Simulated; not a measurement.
Single-point calculation of Al23GeN24 (charge +1) (part 1 of 3)

Al23GeN24 (defect cell, 48 atoms in the cell, total charge +1), computed with DFT PBE, scalar-relativistic, plane waves, PAW, spin-polarised.

The structure derives from a Materials Project entry. Figures and captions count atoms from 1; the log counts them from 0 in places.

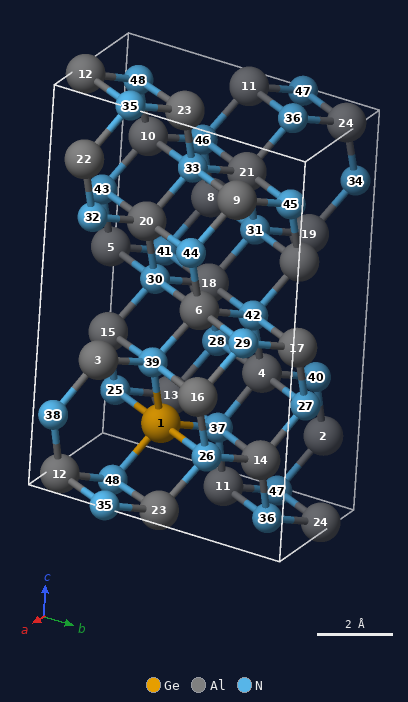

*The input geometry (ball-and-stick view of the cell of the calculation, seen slightly off an axis; atoms are numbered from 1 in the order of the input). An atom can appear more than once, as a periodic image.*

Near neighbours in the periodic cell (some may lie outside the picture): Ge has 5 N at 2.01 to 2.16 Å; Al has 5 N at 1.89 to 2.12 Å; N has 4 Al at 1.89 to 2.12 Å and 1 Ge at 2.01 to 2.16 Å; N has 5 Al at 1.89 to 2.10 Å.

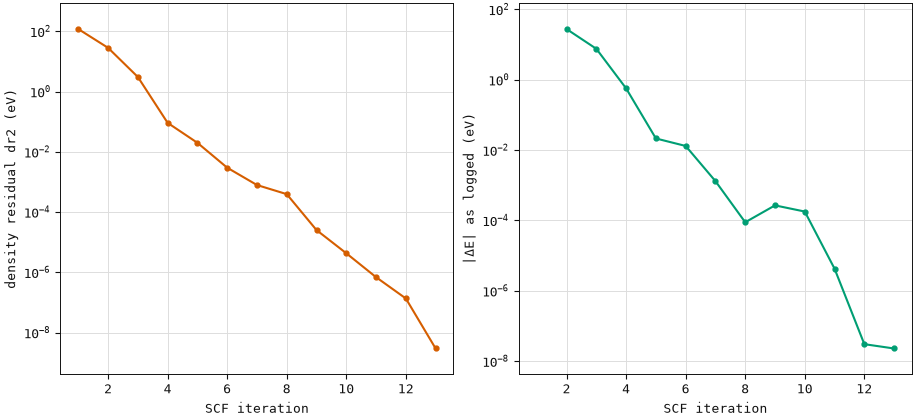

*Convergence of the self-consistent field: density residual dr2 and size of the energy change against the SCF iteration.*

The residual falls at every step.

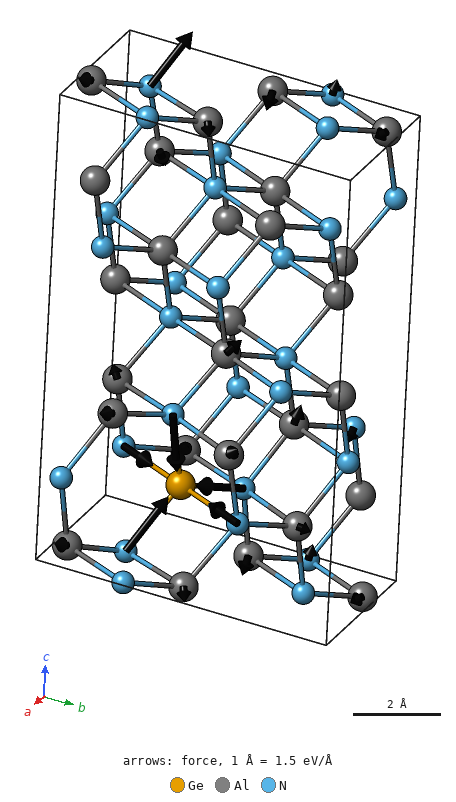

*Forces on the atoms as black arrows (ball-and-stick view of the cell of the calculation, seen slightly off an axis); the smallest are left out.*

The largest act on N39, N48 (2.43 eV/Å); N37 (2.33 eV/Å); N25, N26 (1.69 eV/Å); Al6, Al10, Al11 (0.76 eV/Å), among others. Atoms are counted from 1 in the order of the input and aren't labelled in the picture. The geometry is not a stationary point of this energy.

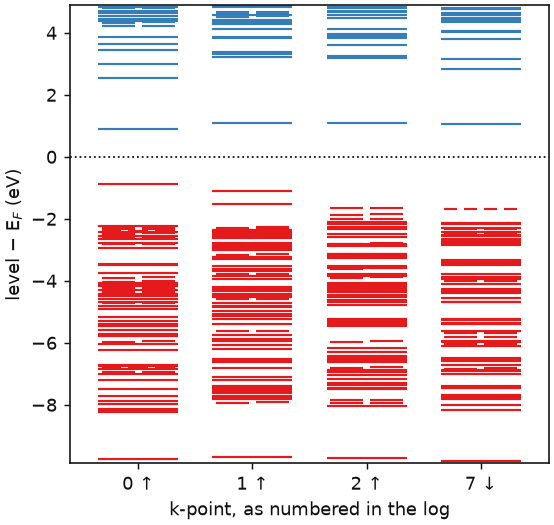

*Kohn–Sham levels near the Fermi level (dotted) at the few k-points that the log prints; levels within 0.02 eV of each other stand side by side.*

Among these points the highest filled and lowest empty levels are 1.78 eV apart, which is the gap on the mesh.

These pictures come from the run below.

The input
```yaml
crystal:
  lattice:
    - [-4.968174, 2.868376, 4.187563]
    - [4.968174, -2.868376, 4.187563]
    - [4.968174, 8.605129, -4.187563]
  atoms:
    - { symbol: Ge, position: [0.5413567392, 0.3748137478, 0.166460228], spin: 0.14 }
    - { symbol: Al, position: [0.0416134578, 0.87459024, 0.1664552304] }
    - { symbol: Al, position: [0.8775178245, 0.2078444262, 0.335623363] }
    - { symbol: Al, position: [0.3741989993, 0.7107817339, 0.3352370394] }
    - { symbol: Al, position: [0.208303784, 0.0425545728, 0.5010833563] }
    - { symbol: Al, position: [0.7095145641, 0.543419084, 0.5031602764] }
    - { symbol: Al, position: [0.5411817289, 0.8752544404, 0.6666671837] }
    - { symbol: Al, position: [0.040972706, 0.3750433963, 0.6662419319] }
    - { symbol: Al, position: [0.8736806042, 0.7079210647, 0.8318238666] }
    - { symbol: Al, position: [0.3728165132, 0.2067091315, 0.8297447877] }
    - { symbol: Al, position: [0.2054297795, 0.542000615, -0.0023198163] }
    - { symbol: Al, position: [0.708361328, 0.0386734934, -0.0027122504] }
    - { symbol: Al, position: [0.119788036, 0.2908803854, 0.1664591146] }
    - { symbol: Al, position: [0.6252952466, 0.7963806448, 0.166460425] }
    - { symbol: Al, position: [0.4570894883, 0.1230423004, 0.3354827069] }
    - { symbol: Al, position: [0.9621695508, 0.6281263845, 0.3354844455] }
    - { symbol: Al, position: [0.791601694, 0.9582437201, 0.5005612081] }
    - { symbol: Al, position: [0.292071343, 0.4587196095, 0.5005625558] }
    - { symbol: Al, position: [0.1250044169, 0.7912254701, 0.6664499464] }
    - { symbol: Al, position: [0.625008025, 0.291227952, 0.6664539755] }
    - { symbol: Al, position: [0.4574992307, 0.6241359486, 0.8323462295] }
    - { symbol: Al, position: [0.9579751871, 0.124615924, 0.8323495301] }
    - { symbol: Al, position: [0.7931440142, 0.4590870994, -0.0025754139] }
    - { symbol: Al, position: [0.2880797716, 0.9540260798, -0.0025727172] }
    - { symbol: "N", position: [0.2832739628, 0.1167871377, 0.1664530966] }
    - { symbol: "N", position: [0.7994660544, 0.6329703289, 0.1664471677] }
    - { symbol: "N", position: [0.6254408438, 0.9584955415, 0.3341723136] }
    - { symbol: "N", position: [0.1254530879, 0.4585154475, 0.3341712784] }
    - { symbol: "N", position: [0.9576738602, 0.7921385844, 0.5008526478] }
    - { symbol: "N", position: [0.4584946033, 0.2929618291, 0.5008529045] }
    - { symbol: "N", position: [0.2911661799, 0.6250868585, 0.6664581698] }
    - { symbol: "N", position: [0.7911679483, 0.1250823807, 0.6664586557] }
    - { symbol: "N", position: [0.6232830352, 0.4577421071, 0.8320606276] }
    - { symbol: "N", position: [0.1240938162, 0.9585565886, 0.832054092] }
    - { symbol: "N", position: [0.9577438014, 0.2907952085, -0.001260012] }
    - { symbol: "N", position: [0.4577275606, 0.7907665397, -0.0012622408] }
    - { symbol: "N", position: [0.3663302587, 0.5498975844, 0.166458901], spin: 0.06 }
    - { symbol: "N", position: [0.8728227253, 0.0434240849, 0.1664540784] }
    - { symbol: "N", position: [0.7158189113, 0.3755145671, 0.3415609849], spin: 0.06 }
    - { symbol: "N", position: [0.2086260227, 0.8769035622, 0.3357402617] }
    - { symbol: "N", position: [0.0430909096, 0.2078679822, 0.5011721841] }
    - { symbol: "N", position: [0.5417331943, 0.7084478507, 0.5003797678] }
    - { symbol: "N", position: [0.3744239674, 0.0404503348, 0.665081777] }
    - { symbol: "N", position: [0.8757960636, 0.5418215722, 0.6678246096] }
    - { symbol: "N", position: [0.7083766304, 0.8731421494, 0.8317390482] }
    - { symbol: "N", position: [0.2078140107, 0.3745198539, 0.8325331242] }
    - { symbol: "N", position: [0.0393442032, 0.7076134155, -0.0028324386] }
    - { symbol: "N", position: [0.5407166254, 0.2003876402, -0.0086639301], spin: 0.06 }
magnetization:
  spin_polarized: true
total_charge: 1
basis:
  ecutwfc: 420
  fft_grid_basis: typed
kpoints:
  mp_grid: { grid: [2, 2, 2] }
hamiltonian:
  xc: pbe
  pseudopotentials: { kind: paw }
scf:
  occupations: { method: gaussian, width: 0.05 }
output:
  forces: true
  stress: false
  eigenvalues: true
  bader: true
  write_density: true
  volumetric_format: npy
  populations: true
```

Launched with:
```bash
dft run input.yaml --threads 4 --pin off --max-ram 10240MiB --backend cpu --events-out ev --progress --plain --runs-dir out
```

What the program printed
```
Warning: at least one further symmetry operation maps every atom of the structure, as the run holds it, onto an atom to within 2.47e-5 (fractional), and is not used: no operation is sought that the atoms, as the run holds them, miss by more than 2.00e-5, twice crystal.symmetry.tolerance (1.0e-5). The run uses 1 unitary operations. The run imposes no operation that its atoms and lattice do not hold. Figures that only the operations left out would make equal are not made equal, and some can differ by far more than the structure misses those operations by: interpolated phonon frequencies and what the tetrahedron methods give by atom among them (crystal.symmetry.tolerance lists what is known). If the more symmetric structure is meant (of a frozen-density pass: in the run whose state it reads), write the positions to more decimals or symmetrise them. If the atoms are displaced on purpose, the operation is rightly left out
Engine: dft, x86_64-unknown-linux-gnu
Pseudopotentials: kind: paw
Pseudopotential: Ge, paw, valence charge 14, recommended cutoff 420 eV (normal), Ge.paw
Pseudopotential: Al, paw, valence charge 3, recommended cutoff 420 eV (normal), Al.paw
Pseudopotential: N, paw, valence charge 5, recommended cutoff 420 eV (normal), N.paw
Functional definition: PBE
  parameter kappa = 0.804
  parameter beta = 0.06672455060314922
  exchange = pbe_x(kappa = kappa, mu = beta*pi^2/3)
  correlation = pbe_c(beta = beta)
Crystal: 48 atoms, lattice volume = 477.402 Å³
Basis set: ecut = 420 eV, 9295 PW (Γ), exchange–correlation on 96×96×150 points (8 copies of the dense FFT grid, shifted against one another)
Bands: 150, of which v1, the nominal top of the filled ones, is band 101 counted from 1 (100 counted from 0)
Symmetry: 1 space group operations
Space group: P1 (ITA 1), of the structure as read, at distance tolerance 7.8e-5 Å
Magnetic group: BNS 1.1 (UNI 1), of the structure as read, at distance tolerance 7.8e-5 Å
k-points: 8
Non-local potential: Ge, projectors of the file, l = 0: 2, l = 1: 2, l = 2: 3, l = 3: 1
Non-local potential: Al, projectors of the file, l = 0: 2, l = 1: 2, l = 2: 1
Non-local potential: N, projectors of the file, l = 0: 2, l = 1: 2, l = 2: 1
PAW form: soft (Blöchl's): semilocal exchange-correlation on the pseudo side does not see the compensation charge
PAW one-centre angular grid: Ge, 590 points (default); XC on 64 Gauss nodes
PAW one-centre angular grid: Al, 110 points (default); XC on 64 Gauss nodes
PAW one-centre angular grid: N, 110 points (default); XC on 64 Gauss nodes
Initial density: superposition of atomic densities (chi_scale 0.1, normalization cell, long waves kept (reshape's long-wave potential 0.03 eV rms))
Starting moments: Σ|m| = 0.32 μB on 4 of 48 sites
Initial wavefunctions: pseudopotential atomic-orbital guess
Functional: x = pbe(κ = 0.804, μ = 0.2195149727645171), c = pbe(β = 0.06672455060314922)
```

The run behind this (48 atoms in its input) took 2.3 min on 4 threads of AMD EPYC 9R45 (Zen 5), with a peak memory of 2.2 GiB. The host was shared, so the time is rough. The program was a development build.
